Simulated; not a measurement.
# RbLaS$_{2}$: what the fields show

Input file:

```
crystal:
  lattice:
    - [2.15859974509, 1.2462681439, 7.65612638423]
    - [-2.15859974509, 1.2462681439, 7.65612638423]
    - [0.0, -2.4925362878, 7.65612638423]
  atoms:
    - { symbol: Rb, position: [0.0, 0.0, 0.0] }
    - { symbol: La, position: [0.5, 0.5, 0.5] }
    - { symbol: S, position: [0.233085893914, 0.233085893914, 0.233085893914] }
    - { symbol: S, position: [0.766914106086, 0.766914106086, 0.766914106086] }
kpoints:
  mp_grid: { grid: [6, 6, 6] }
scf:
  occupations: { method: fixed }
hamiltonian:
  xc: r2scan
  pseudopotentials: { kind: paw }
relax:
  f_tol: 0.002
  max_steps: 80
  cell: { p_target: 4 }
output:
  forces: true
  stress: true
  write_density: true
  write_potential: true
  elf: true
  volumetric_format: npy
```

Run with:

```sh
dft run input.yaml --threads 1 --pin off --max-ram 3072MiB --backend cpu --events-out ev --progress --plain --runs-dir out
```

Below, planes, directions and counts refer to the conventional cell (a = 4.22 Å, b = 4.22 Å, c = 22.17 Å, α = 90.00°, β = 90.00°, γ = 120.00°).

The fields are those of the run's last geometry, not of the input's.

Space group R-3m; computed pressure about 4 GPa in this cell.

These are results of an electronic-structure code, DFT, r2SCAN, PAW with the program's default frozen-core files, scalar-relativistic; relaxation of cell and atoms, not measurements.

The density is the valence pseudo-density of a PAW calculation; it isn't the true density close to the nuclei.

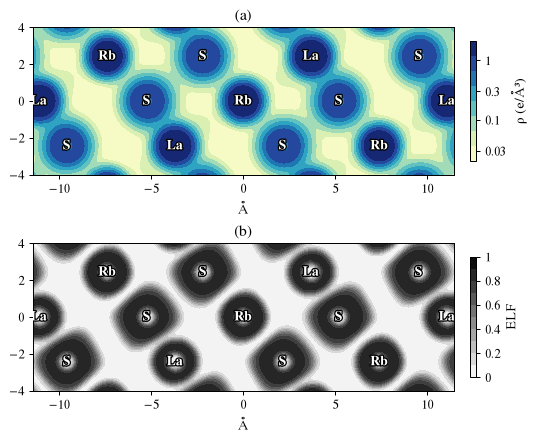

Figure 1. (a) valence pseudo-density; (b) ELF on the (110) plane of the conventional cell.

### What does the map show?

The plane passes through Rb, La and S nuclei.
La–S (2.87 Å): ρ at the midpoint is about 0.29 e/Å³; the ELF peaks at about 0.85 in the valence shell of S, 0.8 Å from its nucleus, and drops to about 0.20 between the two atoms: a closed-shell, largely ionic contact.
Rb–S (3.26 Å): the density is about 0.1 e/Å³ at the midpoint; the ELF peaks at about 0.85 in the valence shell of S, 0.9 Å from its nucleus, and drops to about 0.05 between the two atoms; a largely ionic contact.
Between the atoms the lowest density in this plane is 0.009 e/Å³.
The features right at Rb and La lie inside the PAW spheres, where the map follows smoothed inner orbitals and isn't to be read closely.

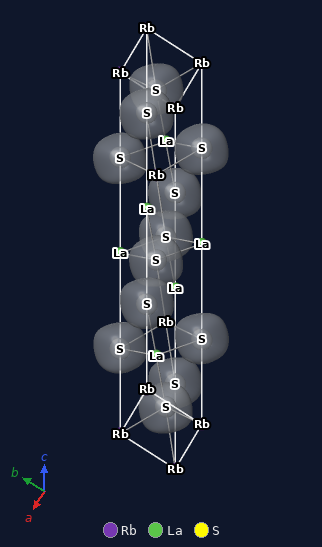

Figure 2. Isosurface of the ELF at 0.7 (grey), seen at an oblique angle. Core shells and regions of very low density are left out. Sticks mark near contacts.

### Describe the localisation domains.

The ELF exceeds this value in six regions wrapped around S (the valence shell of each), counted in one cell of 12 atoms. Regions shared between cells count once.

### Does the calculation give a band gap?

It is gapped, with a Kohn–Sham gap of 2.9 eV on the k-point mesh, an upper bound to the gap of this method.

Timing: the r2SCAN relaxation behind this (4 atoms in its input) took 45 s of wall time on one thread of Intel Xeon 6975P-C (Granite Rapids), with a peak memory of 0.77 GiB. The host was shared with other jobs. The program was a development build.
